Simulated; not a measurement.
**Nudged elastic band, with input and output: C28N (part 2 of 2)**

C28N (defect cell, 29 atoms in the cell); DFT PBE, scalar-relativistic, plane waves, PAW, no spin polarisation; cutoff 420 eV, 4×4×3 k-mesh, Gaussian smearing of 0.1 eV. The structure derives from a Materials Project entry. It belongs to a series of runs on one base structure; here: climbing-image band for the jump of N by 1.12 A.

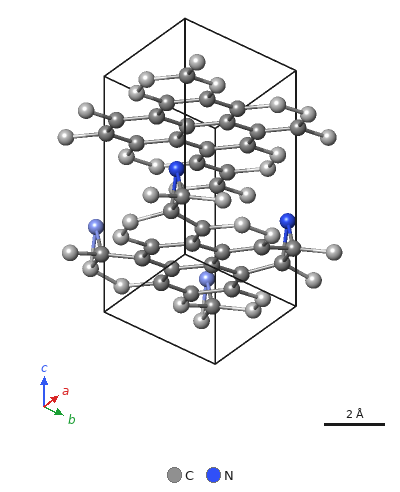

The input geometry (ball-and-stick view of the cell of the calculation, seen at an oblique angle; neighbours outside the cell are drawn fainter). An atom can appear more than once, as a periodic image.

```
SCF converged after 13 iterations
Free energy (F): -7404.915226 eV
Harris-Foulkes:  -7404.915226 eV  (|F-HF|=2.68e-8)
Internal energy: -7404.882389 eV  (E = F + TS)
E sigma→0 (E₀):  -7404.898808 eV
Entropy (-TS):   -0.032837 eV (-1.132 meV/atom)
Fermi energy:    4.497200 eV
--- Per-component energies (eV) ---
  E_band       = -497.001543
  E_kinetic    = 2670.872469
  E_local      = -6491.661655  (includes V_loc(G=0)·N_el)
  E_nonlocal   = 811.226238
  E_hartree    = 2229.103244
  E_xc         = -1402.034068
  E_vxc        = -1737.503208  (∫ρ·V_xc dr)
  E_paw        = -2907.607714  (= ΣΔE_a)
  E_vpaw       = -208.142086  (= ΣTr[D̂ρ^β])
  E_aug_tail   = 0.000292  (compensation charges beyond the density's cutoff)
  E_ewald      = -2314.781194
  E_smearing   = -0.032837  (= −TS)
  E_closure    = 0.000000  (closes the sum)
  Σ components = -7404.915226   (vs F -7404.915226, Δ=0.00e0)
--- Forces (eV/Å), atoms counted from 1 ---
  atom   1  C      0.00034685     0.00038363     0.00113461
  atom   2  C     -0.00104609    -0.00069450    -0.00073616
  atom   3  C     -0.00163862    -0.00125234     0.00137761
  atom   4  C     -0.00159002    -0.00172617    -0.00125704
  atom   5  C     -0.00129996     0.00050279     0.00222166
  atom   6  C      0.00022159     0.00045426     0.00051743
  atom   7  C      0.00143666     0.00102413    -0.00136217
  atom   8  C      0.01995020    -0.02125224    -0.00638956
  atom   9  C     -0.01192562    -0.00604644     0.00155601
  atom  10  C     -0.03328878     0.00031846    -0.00119794
  atom  11  C     -0.00694298    -0.00245545     0.00125590
  atom  12  C      0.01469228     0.00340082    -0.01019079
  atom  13  C      0.01529003     0.00284036    -0.00345770
  atom  14  C     -0.00864700     0.00771247    -0.01188372
  atom  15  C      0.00013216     0.00060046     0.00110251
  atom  16  C     -0.00249742     0.00045018    -0.00115832
  atom  17  C     -0.00161354    -0.00088547    -0.00107339
  atom  18  C     -0.00009485    -0.00053902     0.00277851
  atom  19  C     -0.00084948     0.00078366     0.00005758
  atom  20  C     -0.00020855     0.00063443    -0.00016118
  atom  21  C      0.00152486     0.00032670    -0.00241976
  atom  22  C      0.00514921    -0.01097350     0.00138611
  atom  23  C      0.01591698    -0.00049801    -0.00407901
  atom  24  C      0.00552802     0.02169224     0.00236172
  atom  25  C      0.00993485     0.00810091     0.00049453
  atom  26  C      0.01153104     0.00217057    -0.00450109
  atom  27  C     -0.02038955     0.00253062     0.00257743
  atom  28  C     -0.00827176    -0.00957328     0.00518325
  atom  29  N     -0.00133703     0.00197524     0.02584630
  max |Σ_I F_I| component: 1.67e-5 eV/Å
--- Band table (eV; the first three rows and the last of 26) ---
  k-point 0: bands = ["-15.8094", "-14.4079", "-13.6625", "-11.7809", "-11.7425", "-11.6439", "-11.6049", "-11.5403", "-11.1196", "-11.1166", "-11.1143", "-11.1089", "-11.1058", "-11.1046", "-8.3458", "-5.8865", "-5.6267", "-5.5989", "-5.4934", "-5.4195", "-5.0636", "-4.9792", "-4.9784", "-4.9780", "-4.9771", "-4.9758", "-4.9757", "-3.0695", "-3.0305", "-2.8610", "-2.7936", "-2.7155", "-2.6662", "-2.5659", "-2.2281", "-2.2038", "-2.2034", "-2.2011", "-2.1996", "-2.1989", "-2.1968", "-0.1714", "0.0041", "0.6112", "0.7333", "0.7668", "0.8241", "1.3006", "1.3243", "1.3502", "1.3601", "1.3802", "1.3923", "1.4499", "1.6937", "2.0605", "2.0610", "3.7951", "4.7419", "6.0657", "8.4271", "8.5562", "8.6633", "8.6707", "8.9200", "9.0752", "9.0805", "9.1065", "9.1135", "9.1187", "9.1375", "9.5285", "11.3017", "11.9457", "12.4226", "12.4539", "12.4701", "12.6982", "12.7446", "13.0389", "13.1829", "13.4296", "13.4304", "13.6376", "13.7237", "13.9995", "14.1754", "14.2690"]
  k-point 1: bands = ["-15.8091", "-14.4087", "-13.6619", "-11.7807", "-11.7422", "-11.6437", "-11.6046", "-11.5400", "-11.1199", "-11.1169", "-11.1146", "-11.1093", "-11.1062", "-11.1050", "-8.3438", "-5.8864", "-5.6267", "-5.5988", "-5.4933", "-5.4194", "-5.0623", "-4.9785", "-4.9784", "-4.9776", "-4.9764", "-4.9759", "-4.9754", "-3.0699", "-3.0070", "-2.8615", "-2.7934", "-2.7140", "-2.6713", "-2.6290", "-2.2059", "-2.2035", "-2.2030", "-2.2006", "-2.1994", "-2.1967", "-2.1872", "-0.1520", "0.0051", "0.6061", "0.7754", "0.7847", "0.8727", "1.2801", "1.3054", "1.3109", "1.3160", "1.3362", "1.3766", "1.4372", "1.7141", "2.0605", "2.0610", "3.8224", "4.7628", "6.0164", "8.5152", "8.6059", "8.6843", "8.9332", "9.0282", "9.0747", "9.0863", "9.0984", "9.1055", "9.1229", "9.1515", "9.5509", "10.4281", "11.6469", "12.6597", "12.8102", "12.9020", "12.9513", "12.9758", "13.3298", "13.3737", "13.4298", "13.4305", "13.6386", "13.7340", "13.9855", "14.1412", "14.1715"]
  k-point 2: bands = ["-15.7047", "-14.1978", "-13.8750", "-12.7019", "-12.5312", "-12.3099", "-11.7162", "-11.7136", "-11.2856", "-10.7238", "-10.1348", "-10.1301", "-10.0900", "-9.3862", "-8.5373", "-7.4646", "-6.9416", "-6.9027", "-6.8428", "-5.9106", "-5.4304", "-5.1803", "-4.6748", "-4.4720", "-4.3535", "-3.8830", "-3.8541", "-3.7747", "-3.4654", "-3.2706", "-2.8453", "-2.8132", "-2.4653", "-2.2751", "-2.2030", "-2.0546", "-1.6166", "-1.5931", "-1.4506", "-0.8835", "-0.8290", "-0.7327", "-0.4014", "-0.2398", "0.1859", "0.5470", "0.6358", "0.7080", "0.9275", "1.2114", "1.2511", "1.5901", "1.6155", "2.1133", "2.2382", "2.4340", "3.0115", "3.6720", "4.4963", "5.9742", "7.0019", "7.2846", "7.5577", "7.7256", "7.9195", "8.7540", "8.9156", "9.6394", "9.8656", "10.1345", "10.5609", "10.9297", "11.4872", "11.5935", "11.9157", "12.0182", "12.3623", "12.4717", "12.7579", "12.9418", "13.0613", "13.1561", "13.5431", "13.5596", "13.7096", "13.9594", "14.0364", "14.1706"]
  k-point 25: bands = ["-15.5716", "-14.0866", "-13.5739", "-13.5648", "-13.1809", "-12.4289", "-11.9187", "-11.9174", "-10.6918", "-9.7249", "-9.4801", "-9.1722", "-8.8662", "-8.8605", "-8.8282", "-8.2770", "-8.1329", "-7.6381", "-7.0969", "-7.0955", "-6.8212", "-4.7748", "-4.6733", "-4.5755", "-4.4125", "-4.1841", "-4.1837", "-3.9668", "-3.9624", "-2.3884", "-1.9542", "-1.7413", "-1.6994", "-1.5980", "-1.4773", "-1.3410", "-1.3234", "-1.2545", "-1.1642", "-0.9753", "-0.9720", "-0.6199", "-0.6119", "-0.4092", "-0.2840", "0.0065", "0.2356", "0.4155", "0.4940", "0.4976", "0.6034", "1.4947", "1.6052", "2.7389", "2.8442", "3.4969", "3.5165", "3.9544", "4.5269", "5.2891", "6.1852", "6.5620", "6.5792", "6.7906", "7.7212", "8.8045", "9.8136", "9.9813", "10.1974", "10.2578", "10.3745", "10.9250", "11.3604", "11.5843", "11.8898", "12.2983", "12.4736", "12.5816", "12.7830", "13.0342", "13.1049", "13.2620", "13.3611", "13.3907", "13.4986", "13.6390", "13.7895", "13.8312"]
this run last wrote the band of iteration 13 to [file]
--- NEB band (5 images, 13 band iterations, 412 SCF iterations) ---
  forward barrier  = 1.014005 eV
  backward barrier = 1.014005 eV
  lagrangian_above_aufbau_ev (what the smearing adds, to first order; not taken off the barriers): saddle image -0.023334 eV, end points -0.023770 and -0.023770 eV
  climbing image's point = of an order that was not read
  energies are F+E_penalty+E_count in eV, relative to image 0
  image     s (Å)  Δ vs image 0  max|band force component| (eV/Å)
      0    0.0000      0.000000                                 —
  *   1    1.0719      1.014005                          3.315e-2
      2    1.7905      0.003379                          1.380e-2
      3    2.5088      0.000098                          3.638e-3
      4    3.2275     -0.000000                                 —
  climbing-image geometry (image 1):
  cell:  # Å, volume = 312.2141 Å³
    - [4.933065567, -4.2721600996, 0.0]
    - [-6.1663319588, -2.1360800497, 0.0]
    - [0.0, 0.0, -8.4654494173]
  atoms:
    - { symbol: C, position: [0.5996324645104891, 0.855428513804812, 0.7541158034801256] }
    - { symbol: C, position: [0.17105987998874767, 0.7125477073399701, 0.753643078374153] }
    - { symbol: C, position: [0.7424890274797598, 0.5697340330928252, 0.7538065214269623] }
    - { symbol: C, position: [0.31382623953881345, 0.426792978374813, 0.7538651679459798] }
    - { symbol: C, position: [0.885360574764019, 0.2839464839601582, 0.7547798260541583] }
    - { symbol: C, position: [0.4568398651394641, 0.14111978079921458, 0.7539498371442683] }
    - { symbol: C, position: [0.02819595994340294, -0.0016474157872658872, 0.7542330507512824] }
    - { symbol: C, position: [0.53137952841757, 0.8451301140369678, 0.19767797046628724] }
    - { symbol: C, position: [0.11241452746978761, 0.7078404224745211, 0.21357702638009363] }
    - { symbol: C, position: [0.6853693575939335, 0.566371171359215, 0.21922552181354815] }
    - { symbol: C, position: [0.25834761833721764, 0.4247663608954323, 0.20527259423463742] }
    - { symbol: C, position: [0.8318564486822648, 0.282844161791597, 0.22909677173965542] }
    - { symbol: C, position: [0.39999133255878005, 0.14006589921420648, 0.2132742471879132] }
    - { symbol: C, position: [-0.026199605736379895, -0.0029292111220040884, 0.22572972648482023] }
    - { symbol: C, position: [0.3615907107113966, 0.6649718474883035, 0.7537055209044038] }
    - { symbol: C, position: [0.9329613824685268, 0.5220026665103183, 0.7540544188596894] }
    - { symbol: C, position: [0.5043709017292404, 0.37920613947870063, 0.7537310678079064] }
    - { symbol: C, position: [0.07578312334174084, 0.23637764115977444, 0.7546035970756897] }
    - { symbol: C, position: [0.6473032804362724, 0.09352418709746019, 0.7544554175489496] }
    - { symbol: C, position: [0.2186496946672734, 0.9506638473831922, 0.7537692706285378] }
    - { symbol: C, position: [0.7901027399964172, 0.8078499422587991, 0.7540180191949724] }
    - { symbol: C, position: [0.49231869495324093, 0.6123379364760653, 0.20347510973158692] }
    - { symbol: C, position: [0.06974577946010893, 0.47366693912987795, 0.2109373003479104] }
    - { symbol: C, position: [0.6380762368604807, 0.33035323516072923, 0.22439894055463117] }
    - { symbol: C, position: [0.2138212324407981, 0.18784523105761122, 0.2115712740382775] }
    - { symbol: C, position: [0.771874871509401, 0.03570919826209801, 0.22342699590319853] }
    - { symbol: C, position: [0.3501970626159655, 0.8974002078234663, 0.20565579567413916] }
    - { symbol: C, position: [0.9228461064124187, 0.7561614441243276, 0.22543182665222047] }
    - { symbol: N, position: [0.8407681406838478, 1.0903833698798133, 0.38910209779400196] }
```

The last band as extended XYZ (Å, eV, eV/Å):
```
29
Lattice="4.9331 -4.2722 0.0000 -6.1663 -2.1361 0.0000 0.0000 0.0000 -8.4654" Properties=species:S:1:pos:R:3:forces:R:3 image=0 energy=-7405.92923
C    -2.4585   -4.3487   -6.3963   -0.0014   0.0009   0.0004
C    -3.6926   -2.2124   -6.3921    0.0008  -0.0004   0.0005
C     0.0070   -4.3488   -6.3948    0.0018   0.0000   0.0015
C    -1.2258   -2.2117   -6.3940   -0.0001  -0.0004   0.0010
C     2.4744   -4.3485   -6.3945    0.0004   0.0005   0.0013
C     1.2408   -2.2125   -6.3921    0.0006   0.0002   0.0010
C     0.0072   -0.0759   -6.4034    0.0015  -0.0031  -0.0004
C    -2.4907   -4.1207   -1.8004   -0.0017   0.0066  -0.0002
C    -3.7055   -2.0055   -1.7164   -0.0046   0.0062  -0.0016
C    -0.0135   -4.1636   -1.7556    0.0023   0.0082   0.0016
C    -1.2363   -2.0271   -1.7763   -0.0080  -0.0031   0.0010
C     2.4291   -4.1706   -1.7823   -0.0076   0.0120   0.0001
C     1.2194   -2.0298   -1.7373    0.0015  -0.0007  -0.0003
C     0.0331    0.0895   -2.0734   -0.0019   0.0076  -0.0036
C    -2.4589   -2.9247   -6.3923   -0.0006   0.0014   0.0004
C     1.2409   -5.0602   -6.3925   -0.0006   0.0007   0.0015
C     0.0073   -2.9246   -6.3922    0.0025   0.0000  -0.0003
C    -1.2254   -0.7880   -6.3985    0.0017  -0.0003   0.0003
C     2.4744   -2.9245   -6.3932    0.0011   0.0018   0.0003
C    -4.9263   -2.9238   -6.3963   -0.0003  -0.0006   0.0015
C    -1.2257   -5.0610   -6.4009    0.0023   0.0011   0.0013
C    -1.2524   -3.4382   -1.7762   -0.0075   0.0008  -0.0009
C    -2.4756   -1.3021   -1.7549    0.0002  -0.0096   0.0015
C     1.2163   -3.4601   -1.7158   -0.0025  -0.0025   0.0000
C     0.0018   -1.3446   -1.8026    0.0011  -0.0027  -0.0004
C     3.6432   -3.4185   -2.0706    0.0061  -0.0163  -0.0035
C    -3.7085   -3.4357   -1.7374    0.0016  -0.0010   0.0015
C     0.0145   -5.5671   -1.7849    0.0117  -0.0090  -0.0022
N    -1.8647   -5.9369   -3.3145   -0.0004   0.0016  -0.0031
29
Lattice="4.9331 -4.2722 0.0000 -6.1663 -2.1361 0.0000 0.0000 0.0000 -8.4654" Properties=species:S:1:pos:R:3:forces:R:3 image=2 energy=-7405.92585
C    -2.3193   -4.3832   -6.4035   -0.0001   0.0013   0.0005
C    -3.5518   -2.2463   -6.3987   -0.0010   0.0007   0.0007
C     0.1478   -4.3826   -6.3987   -0.0012   0.0005   0.0004
C    -1.0855   -2.2461   -6.3994   -0.0011   0.0008   0.0005
C     2.6145   -4.3824   -6.4112   -0.0010  -0.0004   0.0007
C     1.3817   -2.2470   -6.4029   -0.0015   0.0011   0.0006
C     0.1474   -0.1109   -6.4000   -0.0013   0.0005   0.0004
C    -2.5444   -4.1265   -1.7764   -0.0104   0.0078   0.0070
C    -3.7687   -2.0324   -1.7096   -0.0056  -0.0021   0.0006
C    -0.0857   -4.1490   -1.7308    0.0095  -0.0076   0.0001
C    -1.3171   -2.0150   -1.7487   -0.0029   0.0053  -0.0024
C     2.3430   -4.1821   -2.0682   -0.0126  -0.0126   0.0086
C     1.1443   -2.0238   -1.7701    0.0067   0.0030  -0.0013
C    -0.0413    0.1094   -1.7948   -0.0031   0.0016   0.0126
C    -2.3188   -2.9588   -6.3992    0.0001  -0.0001   0.0008
C     1.3819   -5.0941   -6.4034   -0.0002  -0.0001   0.0008
C     0.1480   -2.9582   -6.3989   -0.0012   0.0006   0.0008
C    -1.0861   -0.8221   -6.4048   -0.0008  -0.0007   0.0008
C     2.6142   -2.9590   -6.4094   -0.0006   0.0000   0.0018
C    -4.7854   -2.9587   -6.3984   -0.0005  -0.0001   0.0005
C    -1.0858   -5.0947   -6.3990   -0.0007   0.0002   0.0008
C    -1.3226   -3.4316   -1.7092   -0.0041   0.0096  -0.0005
C    -2.5471   -1.3375   -1.7780    0.0141   0.0092  -0.0046
C     1.1166   -3.4374   -1.7970    0.0108  -0.0031  -0.0037
C    -0.0695   -1.3044   -1.7697   -0.0036   0.0008  -0.0045
C     3.6662   -3.4176   -2.0647    0.0014  -0.0036  -0.0078
C    -3.7746   -3.4492   -1.7482    0.0113  -0.0048  -0.0034
C    -0.0726   -5.5868   -1.7304    0.0058  -0.0069  -0.0057
N    -3.1584   -5.9359   -3.3084   -0.0062  -0.0007  -0.0052
29
Lattice="4.9331 -4.2722 0.0000 -6.1663 -2.1361 0.0000 0.0000 0.0000 -8.4654" Properties=species:S:1:pos:R:3:forces:R:3 image=4 energy=-7405.92923
C    -2.5365   -4.2408   -6.3945    0.0002  -0.0006   0.0013
C    -3.7695   -2.1042   -6.3921   -0.0008  -0.0004   0.0005
C    -0.0699   -4.2405   -6.3921   -0.0002  -0.0007   0.0010
C    -1.3031   -2.1038   -6.3948   -0.0009  -0.0016   0.0015
C     2.3972   -4.2404   -6.4034   -0.0034   0.0003  -0.0004
C     1.1640   -2.1047   -6.3940   -0.0003   0.0003   0.0010
C    -0.0703    0.0313   -6.3963    0.0015   0.0008   0.0004
C    -2.3599   -4.2905   -1.7823    0.0142   0.0006   0.0001
C    -3.5839   -2.1964   -1.7164    0.0077   0.0009  -0.0016
C     0.0990   -4.3132   -1.7373   -0.0014  -0.0010  -0.0003
C    -1.1325   -2.1787   -1.7556    0.0060  -0.0061   0.0016
C     2.5275   -4.3456   -2.0734    0.0075  -0.0021  -0.0036
C     1.3291   -2.1879   -1.7763    0.0013   0.0084   0.0010
C     0.1433   -0.0548   -1.8004    0.0066  -0.0018  -0.0002
C    -2.5362   -2.8167   -6.3925    0.0009   0.0002   0.0015
C     1.1643   -4.9522   -6.3963   -0.0004   0.0006   0.0015
C    -0.0698   -2.8162   -6.3922   -0.0013  -0.0021  -0.0003
C    -1.3035   -0.6802   -6.4009   -0.0002  -0.0025   0.0013
C     2.3968   -2.8170   -6.3985   -0.0011  -0.0013   0.0003
C    -5.0032   -2.8164   -6.3923    0.0015  -0.0002   0.0004
C    -1.3034   -4.9528   -6.3932    0.0010  -0.0018   0.0003
C    -1.1382   -3.5955   -1.7158   -0.0009   0.0034   0.0000
C    -2.3620   -1.5012   -1.7849   -0.0136  -0.0056  -0.0022
C     1.3012   -3.6014   -1.8026   -0.0029   0.0004  -0.0004
C     0.1151   -1.4684   -1.7762    0.0045   0.0061  -0.0009
C     3.8508   -3.5820   -2.0706   -0.0172   0.0029  -0.0036
C    -3.5897   -3.6132   -1.7549   -0.0084   0.0046   0.0015
C     0.1121   -5.7508   -1.7374   -0.0017  -0.0009   0.0015
N    -2.9759   -6.0971   -3.3145    0.0016  -0.0004  -0.0031
```

Results in brief:

```json
{"quantity": "outcome", "value": "converged"}
{"quantity": "highest image above the start", "value": "1.014 eV"}
{"quantity": "highest image above the end", "value": "1.014 eV"}
{"quantity": "electrons treated", "value": "117"}
{"quantity": "wall time", "value": "19 min (CPU time 50 min)"}
{"quantity": "peak memory", "value": "2.6 GiB"}
```

The cell holds an odd number of electrons but the run has no spin polarisation. The order of the saddle point was not checked.
